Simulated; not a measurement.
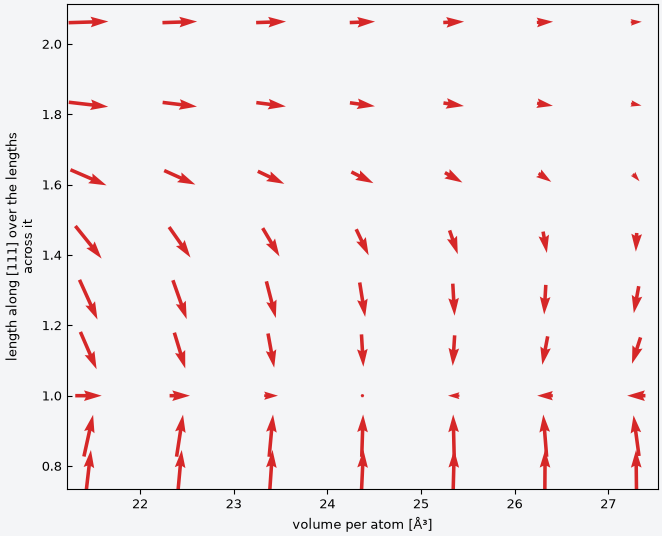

CaHg (Pm-3m, No. 221; 2 atoms in the cell). The energy is mapped over volume and the cell's shape. First axis: volume per atom. Second axis: length along [111] over the lengths across it, relative to the cubic cell. Nothing is relaxed (symmetry fixes all fractional coordinates). The grid has 7 × 9 points. Points are written as (first, second). Computed with DFT LDA, scalar-relativistic, plane waves, PAW. Settings: cutoff 420 eV, k-mesh 14×14×14, gaussian smearing 0.15 eV, no spin polarisation.

Drawn: arrows along the force (downhill), their lengths compressed.

Question: The arrows alone are given. Where is the energy lowest?

Answer: The arrows converge at about (24.44 Å³, 1.000) (read from the interpolated surface).

The energy map of the same scan:

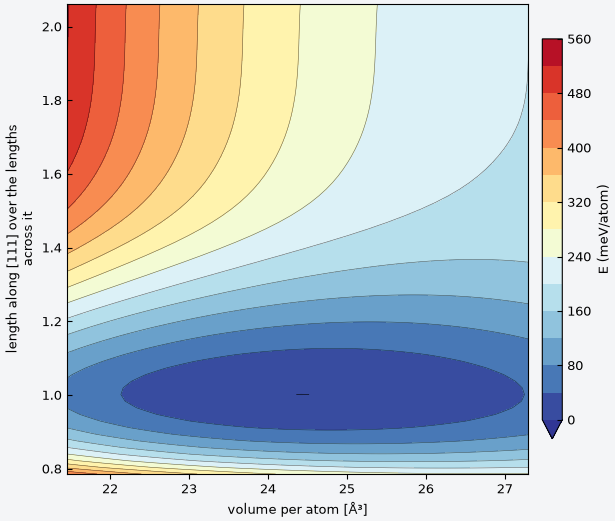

Energies are in meV/atom, from the lowest grid point; between grid points the surface is interpolated.

Timing: the run behind this (2 atoms in its input) took 22 min of wall time on one thread of Arm Neoverse N1. The command was `dft run input.yaml --threads 1 --pin off --max-ram 2048MiB --backend cpu --events-out ev --progress --plain --runs-dir out`. The host was shared with other jobs. The program was a development build.
